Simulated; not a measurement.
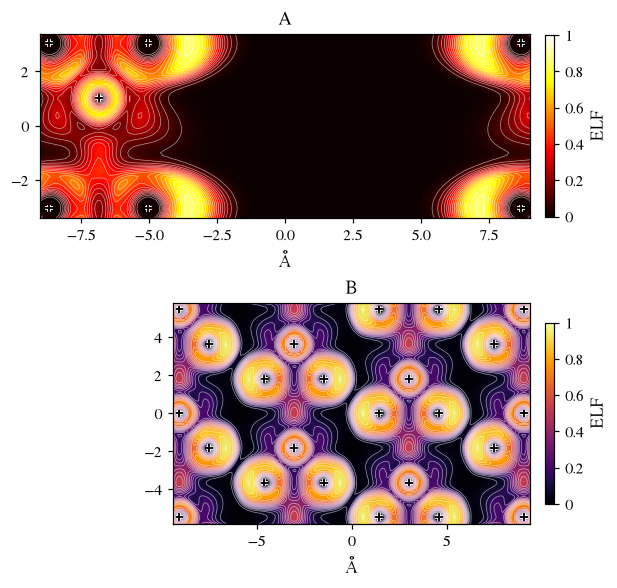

The electron localisation function of 2 systems, each on a plane through atoms (crosses mark nuclei in the plane).

All numbers below come from DFT PBE+D3(BJ), scalar-relativistic, plane waves, PAW.

System 1: Te$_{2}$W, the (110) plane of the conventional cell. Space group P-6m2; a cell that goes back to a database of computed crystals (as listed there, or changed since), not necessarily the ambient phase.

```xyz
3
Lattice="3.5093 0.0000 0.0000 -1.7547 3.0392 0.0000 0.0000 0.0000 17.3504" Properties=species:S:1:pos:R:3 pbc="T T T"
Te    0.0000    2.0261   15.5260
Te    0.0000    2.0261    1.8244
W     0.0000    0.0000    0.0000
```

System 2: WS$_{2}$, the (110) plane of the conventional cell. Space group R3m.

```
W S
1.0
     3.15720    0.00000    0.00000
    -1.57860    2.73422    0.00000
     0.00000    0.00000   18.11792
W S
3 6
Direct
  0.66667 0.33333 0.33268
  0.33333 0.66667 0.66601
  0.00000 0.00000 0.99934
  0.66667 0.33333 0.08611
  0.33333 0.66667 0.41944
  0.00000 0.00000 0.75278
  0.33333 0.66667 0.24584
  0.00000 0.00000 0.57918
  0.66667 0.33333 0.91251
```

Question: Which map belongs to which system?

Answer: Panel A is system 1, Te$_{2}$W: the plane holds Te and W. Te–W (2.73 Å): the ELF peaks at about 0.65 between the atoms. Panel B is system 2, WS$_{2}$: the plane holds W and S. W–S (2.41 Å): the ELF peaks at about 0.85 in the valence shell of S, 0.8 Å from its nucleus, and is about 0.50 at the midpoint.

One of the runs behind this, the PBE+D3(BJ) cell relaxation (3 atoms in its input), took 69 s (wall time) on one thread of Intel Xeon Platinum 8375C (Ice Lake). Command: `dft run input.yaml --threads 1 --pin off --max-ram 2560MiB --backend cpu --events-out ev --progress --plain --runs-dir out`. The host was shared with other jobs. The program was a development build.
